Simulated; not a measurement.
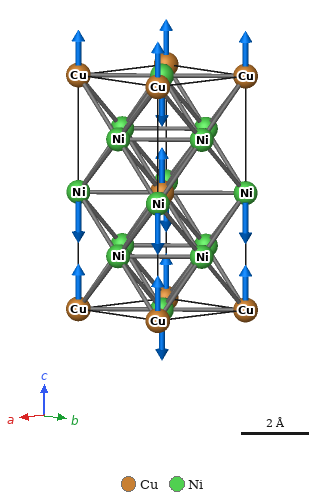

The lowest optical mode of crystalline CuNi$_{3}$, space group I4/mmm (No. 139), at the zone centre. The blue arrows give the relative displacements of the atoms. A ball-and-stick model of the conventional cell (2 times the calculation's cell), seen from a free direction. Lengths and directions refer to the drawn axes.

These are results of DFT PBE, scalar-relativistic, plane waves, PAW, not measurements.

Input
```yaml
crystal:
  lattice:
    - [-1.7734457536, 1.7734457536, 3.5371248282]
    - [1.7734457536, -1.7734457536, 3.5371248282]
    - [1.7734457536, 1.7734457536, -3.5371248282]
  atoms:
    - { symbol: Cu, position: [0.0, 0.0, 0.0] }
    - { symbol: Ni, position: [0.75, 0.25, 0.5], spin: 0.59 }
    - { symbol: Ni, position: [0.25, 0.75, 0.5], spin: 0.59 }
    - { symbol: Ni, position: [0.5, 0.5, 0.0], spin: 0.63 }
basis:
  ecutwfc: 420
kpoints:
  mp_grid: { grid: [18, 18, 18] }
hamiltonian:
  xc: pbe
scf:
  occupations: { method: gaussian, width: 0.2 }
output:
  eigenvalues: true
  populations: true
magnetization:
  spin_polarized: true
phonons:
  method: dfpt
  eigenvectors: true
```

Launched with:
```bash
dft run input.yaml --threads 4 --pin off --max-ram 8192MiB --backend cpu --events-out ev --progress --plain --runs-dir out
```

The frequencies depend somewhat on the k-mesh and the smearing.

Is this crystal at a minimum with respect to the drawn distortion?

Yes: this softest mode has a real frequency, and so have all others here. That speaks for this wave vector alone: the rest of the zone wasn't checked in this run. This is the A₂u mode at 24.3 meV, the lowest optical level, infrared-active by symmetry. The Ni (4d) atoms hardly move; the Ni (2b) sublattice moves against the Cu sublattice, along c; the kinetic energy is shared as Ni 56 %, Cu 44 %. The crystal is a metal, so free carriers screen the infrared response.

A run of the PBE phonon calculation behind this needed 35 min on 4 threads of Arm Neoverse V1, with a peak memory of 5.4 GiB. The host was shared, and the program was a development build.
